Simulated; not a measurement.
Given this structure:

```yaml
crystal:
  lattice:
    - [2.60343, 0.00000, 0.00000]
    - [-1.30171, 2.25463, 0.00000]
    - [0.00000, 0.00000, 4.20181]
  atoms:
    - { symbol: Rh, position: [0.66667, 0.33333, 0.75000] }
    - { symbol: Rh, position: [0.33333, 0.66667, 0.25000] }
```

**Before looking at a picture, describe the arrangement of atoms.**

The element is rhodium. The lattice is primitive hexagonal and the space group P6_3/mmc (No. 194). The arrangement is known as hexagonal close-packed (Mg type). The cell holds two atoms. About every Rh there are twelve Rh in an anticuboctahedral arrangement at 2.58 to 2.60 Å. The bonds build a three-dimensional framework.

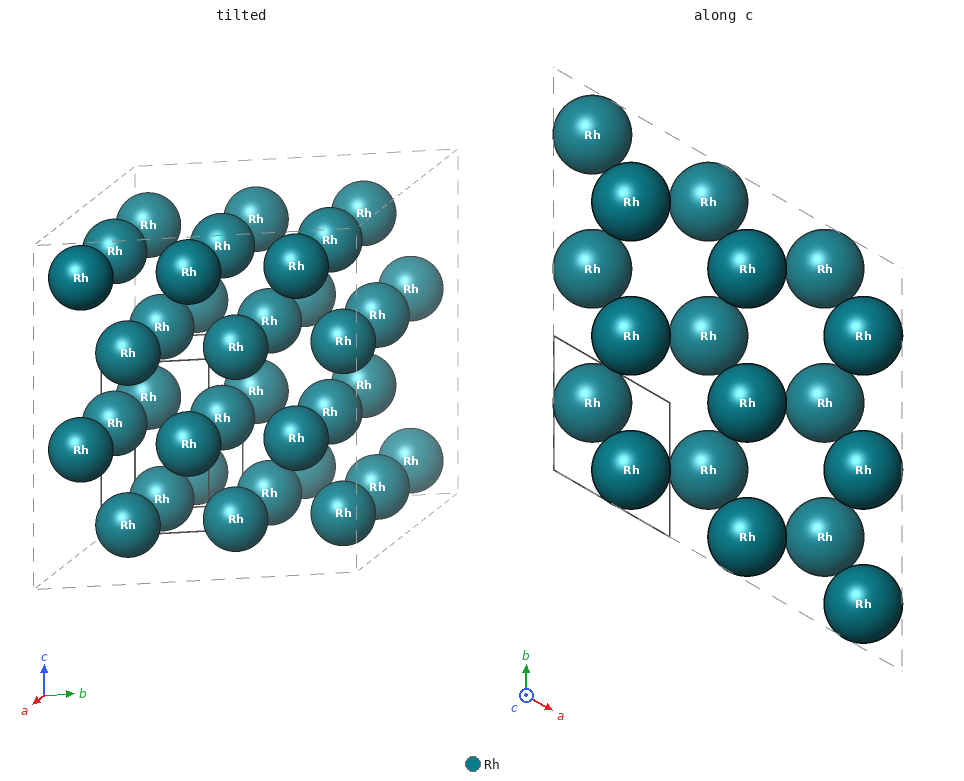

An orthographic spheres-only view of the structure, slightly off an axis and along the c axis. A 3×3×2 array of cells is drawn; the conventional unit cell has the solid edges.

The cell started as a structure listed in the Materials Project. It was relaxed at fixed volume with the program, DFT PBEsol, scalar-relativistic, plane waves, PAW.

At this level of theory the cell isn't at rest (compressed, at 35 GPa), so its distances can differ from those at equilibrium, the more so the softer the solid.

Cost: the PBEsol fixed-volume relaxation behind this (2 atoms in its input) took 17 s (wall time) on one thread of Arm Neoverse V2, with a peak memory of 0.37 GiB. Command: `dft run input.yaml --threads 1 --pin off --max-ram 2560MiB --backend cpu --events-out ev --progress --plain --runs-dir out`. The host was shared, and the program was a development build.
